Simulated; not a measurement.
Input of the run:

```
crystal:
  lattice:
    - [0.0, 2.7055163912, 2.7055163912]
    - [2.7055163912, 0.0, 2.7055163912]
    - [2.7055163912, 2.7055163912, 0.0]
  atoms:
    - { symbol: Li, position: [0.0, 0.0, 0.0] }
    - { symbol: Br, position: [0.5, 0.5, 0.5] }
basis:
  ecutwfc: 420
kpoints:
  mp_grid: { grid: [8, 8, 8] }
hamiltonian:
  xc: pbesol
scf:
  occupations: { method: gaussian, width: 0.01 }
  n_extra_bands: 12
output:
  eigenvalues: true
  optics: { e_range: [0, 14], sigma: 0.1, nscf_kmesh: { grid: [12, 12, 12] } }
checkpoint:
  read: start.run
  write: ck
  compress: false
  write_wavefunctions: false
  write_every: 100000
```

Command:
```bash
dft run input.yaml --threads 1 --pin off --max-ram 1228MiB --backend cpu --events-out ev --progress --plain --runs-dir out
```

What does the optical spectrum look like?

The smallest direct gap is 4.99 eV; the absorption coefficient reaches a twentieth of its peak at about 5.8 eV, so absorption builds up slowly above the gap. The most prominent peaks of the absorption coefficient lie at 7.7 eV (16), 9.6 eV (21) and 10.6 eV (20), heights in 10⁵ cm⁻¹. All three diagonal components agree, so the response is isotropic. It doesn't absorb visible light: direct transitions start above 3.2 eV, in the ultraviolet.

Independent particles: no excitons or local fields.

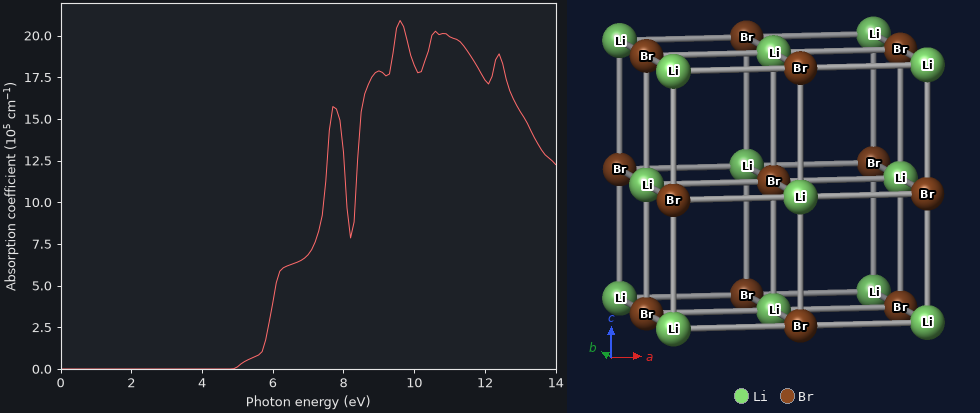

Optical absorption coefficient from interband transitions, 12×12×12 mesh, 0.1 eV broadening. The structure is drawn too.

Run time: the PBEsol single point behind this (2 atoms in its input) took 26 s of wall time on one thread (processor not recorded). The program was a development build.
